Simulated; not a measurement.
Consider TiO2.

```
Ti O
1.0
     2.99466    0.00000    0.00000
    -1.49733    2.59345    0.00000
     0.00000    0.00000   20.94463
Ti O
3 6
Cartesian
  0.0000 0.0000 0.0000
  1.4973 0.8645 6.9815
  0.0000 1.7290 13.9632
  0.0000 1.7290 6.0138
  0.0000 0.0000 12.9955
  1.4973 0.8645 19.9770
  0.0000 1.7290 0.9676
  0.0000 0.0000 7.9491
  1.4973 0.8645 14.9308
```

Space group R-3m; a cell that goes back to a database of computed crystals (as listed there, or changed since), not necessarily the ambient phase; computed without spin polarisation.

Level of theory: DFT r2SCAN, plane waves, PAW.

### What can the converged valence pseudo-density and electron localisation function tell about the bonding?

Ti–O (1.98 Å): the density is about 0.68 e/Å³ at the midpoint; the ELF peaks at about 0.80 in the valence shell of O, 0.6 Å from its nucleus, and is about 0.20 at the midpoint: no localised pair shows between them.

### Metal or insulator at this level of theory?

It is gapped, with a Kohn–Sham gap of 3.0 eV on the k-point mesh, an upper bound to the gap of this method.

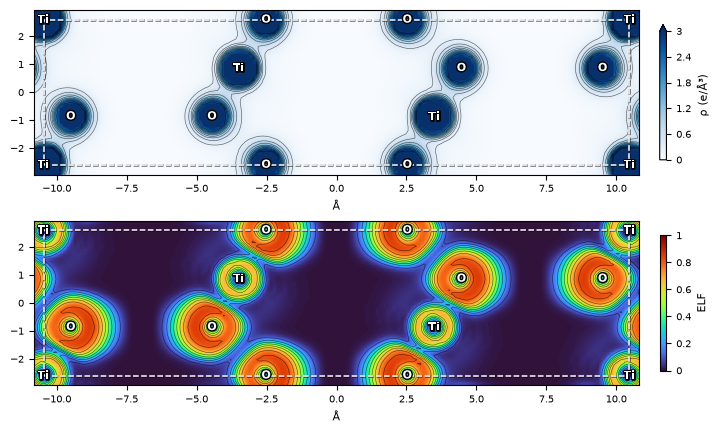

Computed valence pseudo-density and electron localisation function on the (110) plane of the conventional cell, in this order. 

Core electrons are frozen (PAW), and the valence fields are smoothed inside the atomic spheres.

Cost: the run behind this (3 atoms in its input) took 7.6 s of wall time on one thread of Arm Neoverse V2. The host was shared, so the time is rough. The program was a development build.
